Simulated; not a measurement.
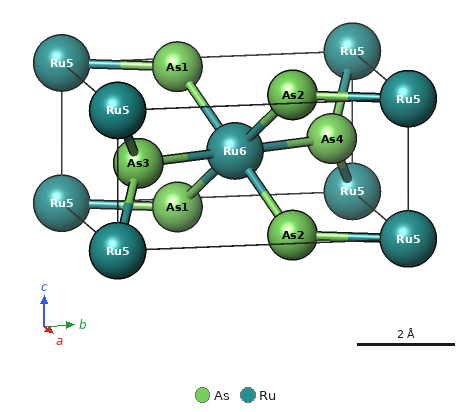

**Figure 1.** The input geometry of the first run (ball-and-stick view of the cell of the calculation, seen slightly off an axis; atoms are numbered from 1 in the order of the input). An atom can appear more than once, as a periodic image. Near neighbours in the periodic cell (some may lie outside the picture): As has 1 As at 2.49 Å and 3 Ru at 2.44 to 2.47 Å; Ru has 6 As at 2.44 to 2.47 Å.

## Two runs on RuAs₂

System: RuAs₂ (6 atoms in the cell).
Method of the first run: DFT, PBE, plane waves, PAW, no spin polarisation.

The structure derives from an entry of the Crystallography Open Database. Text and figures count atoms from 1; the logs count them from 0 in places.

Input file, the first run:
```yaml
crystal:
  lattice:
    - [5.436525329903, 0.0, 0.0]
    - [0.0, 6.180345494921, 0.0]
    - [0.0, 0.0, 2.965255112425]
  atoms:
    - { symbol: As, position: [0.1697697665342, 0.3651977766527, 0.0] }
    - { symbol: As, position: [0.8302302334658, 0.6348022233473, 0.0] }
    - { symbol: As, position: [0.6697697665342, 0.1348022233473, 0.5] }
    - { symbol: As, position: [0.3302302334658, 0.8651977766527, 0.5] }
    - { symbol: Ru, position: [2.663282109952e-20, 4.675754104334e-20, 0.0] }
    - { symbol: Ru, position: [0.5, 0.5, 0.5] }
basis:
  ecutwfc: 420
  ecutrho_ratio: 4
kpoints:
  mp_grid: { grid: [4, 4, 8] }
hamiltonian:
  xc: pbe
scf:
  occupations: { method: gaussian, width: 0.05 }
  mixing: { preconditioner: resta }
output:
  forces: true
  stress: true
```

Launched with:
```bash
dft run input.yaml --threads 4 --pin off --max-ram 8192MiB --backend cpu --events-out ev --progress --plain --runs-dir out
```

Hardware: 4 threads of Arm Neoverse V1, 24 GiB of memory available, shared host.

Output, shortened to warnings, some set-up lines, iterations and results (the first run):
```
Basis set: ecut = 420 eV, 1955 PW (Γ), exchange–correlation on 80×90×40 points (8 copies of the dense FFT grid, shifted against one another)
Symmetry: 8 space group operations
k-points: 45 of 128
Initial density: superposition of atomic densities (neutral atoms: chi_scale 0, normalization atom), corrected by the library's trained network
[...]
SCF iter   1: F=—  HF=-31184.165026 eV  |F-HF|=—  |Δ(HF+E_count)|=         —  Δρ=3.16e-3  dr2=8.51e-3  ethr=1.77e-3  ⟨swp⟩=5.8  Hψ=7888  notcnv=0
SCF iter   2: F=—  HF=-31184.166514 eV  |F-HF|=—  |Δ(HF+E_count)|=   1.49e-3  Δρ=1.61e-3  dr2=1.29e-3  ethr=9.25e-6  ⟨swp⟩=2.1  Hψ=4014  notcnv=0
SCF iter   3: F=—  HF=-31184.166649 eV  |F-HF|=—  |Δ(HF+E_count)|=   1.36e-4  Δρ=8.03e-4  dr2=4.29e-4  ethr=1.40e-6  ⟨swp⟩=2.0  Hψ=3000  notcnv=0
SCF iter   4: F=—  HF=-31184.166762 eV  |F-HF|=—  |Δ(HF+E_count)|=   1.13e-4  Δρ=1.60e-4  dr2=2.23e-5  ethr=4.66e-7  ⟨swp⟩=2.0  Hψ=3065  notcnv=0
SCF iter   5: F=—  HF=-31184.166776 eV  |F-HF|=—  |Δ(HF+E_count)|=   1.41e-5  Δρ=6.05e-5  dr2=3.99e-6  ethr=2.42e-8  ⟨swp⟩=2.0  Hψ=4212  notcnv=0
SCF iter   6: F=—  HF=-31184.166776 eV  |F-HF|=—  |Δ(HF+E_count)|=   3.12e-7  Δρ=2.54e-5  dr2=4.81e-7  ethr=4.34e-9  ⟨swp⟩=2.0  Hψ=3937  notcnv=0
SCF iter   7: F=-31184.166776 eV  HF=-31184.166776 eV  |F-HF|=6.88e-9  |Δ(HF+E_count)|=   2.48e-7  Δρ=5.24e-6  dr2=1.89e-8  ethr=1.09e-10  ⟨swp⟩=4.0  Hψ=8726  notcnv=0
SCF 1 converged in 7 iterations: F = -31184.166776 eV  dr2 = 1.89e-8
SCF converged after 7 iterations
Free energy (F): -31184.166776 eV
Harris-Foulkes:  -31184.166776 eV  (|F-HF|=6.88e-9)
Internal energy: -31184.166776 eV  (E = F + TS)
E sigma→0 (E₀):  -31184.166776 eV
Fermi energy:    15.469797 eV
--- Per-component energies (eV) ---
  E_band       = -966.641032
  E_kinetic    = 1449.248048
  E_local      = -8874.195544  (includes V_loc(G=0)·N_el)
  E_nonlocal   = -1991.250872
  E_hartree    = 4385.882085
  E_xc         = -701.545016
  E_vxc        = -800.638178  (∫ρ·V_xc dr)
  E_paw        = -14266.514343  (= ΣΔE_a)
  E_vpaw       = 478.433563  (= ΣTr[D̂ρ^β])
  E_aug_tail   = -0.000354  (compensation charges beyond the density's cutoff)
  E_ewald      = -11185.790781
  E_smearing   = -0.000000  (= −TS)
  E_closure    = 0.000000  (closes the sum)
  Σ components = -31184.166776   (vs F -31184.166776, Δ=0.00e0)
--- Forces (eV/Å), atoms counted from 1 ---
  atom   1  As     0.00023098    -0.00081349     0.00000000
  atom   2  As    -0.00023098     0.00081349     0.00000000
  atom   3  As     0.00023098     0.00081349     0.00000000
  atom   4  As    -0.00023098    -0.00081349     0.00000000
  atom   5  Ru     0.00000000     0.00000000     0.00000000
  atom   6  Ru    -0.00000000     0.00000000     0.00000000
  max |Σ_I F_I| component: 7.89e-31 eV/Å
--- Stress (GPa, compression-positive) ---
        5.268175       0.000000       0.000000
        0.000000       5.262808       0.000000
        0.000000       0.000000       5.275294
  P = ⅓ Tr σ = 5.2688 GPa (52.688 kbar)
```

The input of the second run differs as follows (lines with − go, lines with + come):
```diff
-    - [5.436525329903, 0.0, 0.0]
-    - [0.0, 6.180345494921, 0.0]
-    - [0.0, 0.0, 2.965255112425]
+    - [5.4279000007, 0.0, 0.0]
+    - [0.0, 6.1834000009, 0.0]
+    - [0.0, 0.0, 2.9685000004]
-    - { symbol: As, position: [0.1697697665342, 0.3651977766527, 0.0] }
-    - { symbol: As, position: [0.8302302334658, 0.6348022233473, 0.0] }
-    - { symbol: As, position: [0.6697697665342, 0.1348022233473, 0.5] }
-    - { symbol: As, position: [0.3302302334658, 0.8651977766527, 0.5] }
-    - { symbol: Ru, position: [2.663282109952e-20, 4.675754104334e-20, 0.0] }
+    - { symbol: As, position: [0.17, 0.3666, 0.0] }
+    - { symbol: As, position: [0.83, 0.6334, 0.0] }
+    - { symbol: As, position: [0.67, 0.1334, 0.5] }
+    - { symbol: As, position: [0.33, 0.8666, 0.5] }
+    - { symbol: Ru, position: [0.0, 0.0, 0.0] }
-  mixing: { preconditioner: resta }
+  eigenvalues: true
```

Predict how the results change.

With the same functional and potentials, the second run lies 0.5 meV per atom higher. The largest force goes from 0.001 to 0.162 eV/Å. The number of SCF iterations is the same. The plane waves at Γ go from 1955 to 1963.

Output, shortened to warnings, some set-up lines, iterations and results (the second run):
```
Basis set: ecut = 420 eV, 1963 PW (Γ), exchange–correlation on 80×90×40 points (8 copies of the dense FFT grid, shifted against one another)
Symmetry: 8 space group operations
k-points: 45 of 128
Initial density: superposition of atomic densities (neutral atoms: chi_scale 0, normalization atom), corrected by the library's trained network
[...]
SCF iter   1: F=—  HF=-31184.161638 eV  |F-HF|=—  |Δ(HF+E_count)|=         —  Δρ=3.20e-3  dr2=9.15e-3  ethr=1.77e-3  ⟨swp⟩=6.0  Hψ=8573  notcnv=0
SCF iter   2: F=—  HF=-31184.163510 eV  |F-HF|=—  |Δ(HF+E_count)|=   1.87e-3  Δρ=1.58e-3  dr2=2.41e-3  ethr=9.95e-6  ⟨swp⟩=2.0  Hψ=4282  notcnv=0  defer=40
SCF iter   3: F=—  HF=-31184.163545 eV  |F-HF|=—  |Δ(HF+E_count)|=   3.52e-5  Δρ=2.51e-4  dr2=7.16e-5  ethr=2.62e-6  ⟨swp⟩=2.2  Hψ=3556  notcnv=0  defer=17
SCF iter   4: F=—  HF=-31184.163564 eV  |F-HF|=—  |Δ(HF+E_count)|=   1.87e-5  Δρ=6.75e-5  dr2=5.22e-6  ethr=7.78e-8  ⟨swp⟩=2.5  Hψ=4394  notcnv=0  defer=17
SCF iter   5: F=—  HF=-31184.163564 eV  |F-HF|=—  |Δ(HF+E_count)|=   5.71e-7  Δρ=2.80e-5  dr2=7.57e-7  ethr=5.67e-9  ⟨swp⟩=2.0  Hψ=4099  notcnv=0  defer=17
SCF iter   6: F=—  HF=-31184.163564 eV  |F-HF|=—  |Δ(HF+E_count)|=   2.64e-7  Δρ=1.09e-5  dr2=1.02e-7  ethr=8.23e-10  ⟨swp⟩=2.0  Hψ=4087  notcnv=0  defer=17
SCF iter   7: F=-31184.163564 eV  HF=-31184.163564 eV  |F-HF|=1.46e-9  |Δ(HF+E_count)|=   5.44e-8  Δρ=2.30e-6  dr2=4.03e-9  ethr=1.09e-10  ⟨swp⟩=7.4  Hψ=8088  notcnv=0
SCF 1 converged in 7 iterations: F = -31184.163564 eV  dr2 = 4.03e-9
SCF converged after 7 iterations
Free energy (F): -31184.163564 eV
Harris-Foulkes:  -31184.163564 eV  (|F-HF|=1.46e-9)
Internal energy: -31184.163564 eV  (E = F + TS)
E sigma→0 (E₀):  -31184.163564 eV
Fermi energy:    15.471775 eV
--- Per-component energies (eV) ---
  E_band       = -966.797703
  E_kinetic    = 1449.337445
  E_local      = -8877.214935  (includes V_loc(G=0)·N_el)
  E_nonlocal   = -1991.225960
  E_hartree    = 4387.295205
  E_xc         = -701.575319
  E_vxc        = -800.679324  (∫ρ·V_xc dr)
  E_paw        = -14266.542973  (= ΣΔE_a)
  E_vpaw       = 478.396047  (= ΣTr[D̂ρ^β])
  E_aug_tail   = -0.000356  (compensation charges beyond the density's cutoff)
  E_ewald      = -11184.236672
  E_smearing   = -0.000000  (= −TS)
  E_closure    = -0.000000  (closes the sum)
  Σ components = -31184.163564   (vs F -31184.163564, Δ=0.00e0)
--- Forces (eV/Å), atoms counted from 1 ---
  atom   1  As    -0.02824213    -0.15930376     0.00000000
  atom   2  As     0.02824213     0.15930376     0.00000000
  atom   3  As    -0.02824213     0.15930376     0.00000000
  atom   4  As     0.02824213    -0.15930376     0.00000000
  atom   5  Ru     0.00000000     0.00000000     0.00000000
  atom   6  Ru     0.00000000     0.00000000     0.00000000
  max |Σ_I F_I| component: 2.78e-17 eV/Å
--- Stress (GPa, compression-positive) ---
        5.938168       0.000000       0.000000
        0.000000       4.847871       0.000000
        0.000000       0.000000       5.333526
  P = ⅓ Tr σ = 5.3732 GPa (53.732 kbar)
```

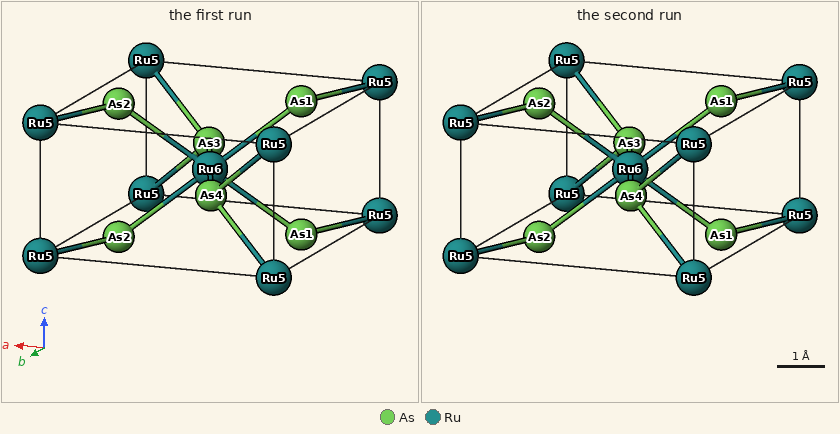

**Figure 2.** The two input geometries at one scale (ball-and-stick view of the cell of the calculation, seen at an oblique angle). The largest moves relative to the cell, 0.009 Å, are those of As1, As2, As3 and As4. Ru stays in place. The drawn cell changes at constant volume: a 5.437 → 5.428 Å (−0.2 %), b 6.180 → 6.183 Å (0.0 %), c 2.965 → 2.969 Å (+0.1 %). Among the contacts that change: As1–As2 2.487 → 2.475 Å, As1–Ru5 2.438 → 2.447 Å, As1–Ru6 2.473 → 2.468 Å.

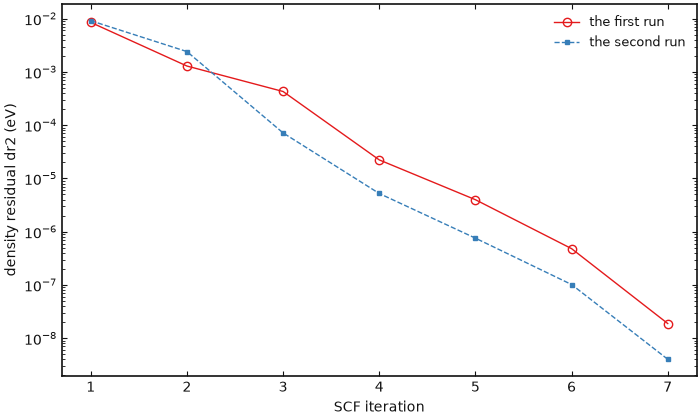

**Figure 3.** Convergence of the two runs: density residual dr2 against the SCF iteration. The first run takes 7 iterations in all, and the second run takes 7.

The two runs side by side:

| quantity | the first run | the second run |
| --- | --- | --- |
| outcome | converged | converged |
| free energy per atom (eV) | −5197.3611 | −5197.3606 |
| pressure (GPa) | 5.27 | 5.37 |
| largest force (eV/Å) | 0.001 | 0.162 |
| SCF iterations | 7 | 7 |
| irreducible k-points | 45 | 45 |
| plane waves at Γ | 1955 | 1963 |
| gap on the mesh (eV) | – | 0.49 |
| wall time (shared host) | 3.4 s | 4 s |

For the first run: The cell is under a pressure of 5.3 GPa at this level, so it is not at its volume of zero pressure. For the second run: The cell is under a pressure of 5.4 GPa at this level, so it is not at its volume of zero pressure.
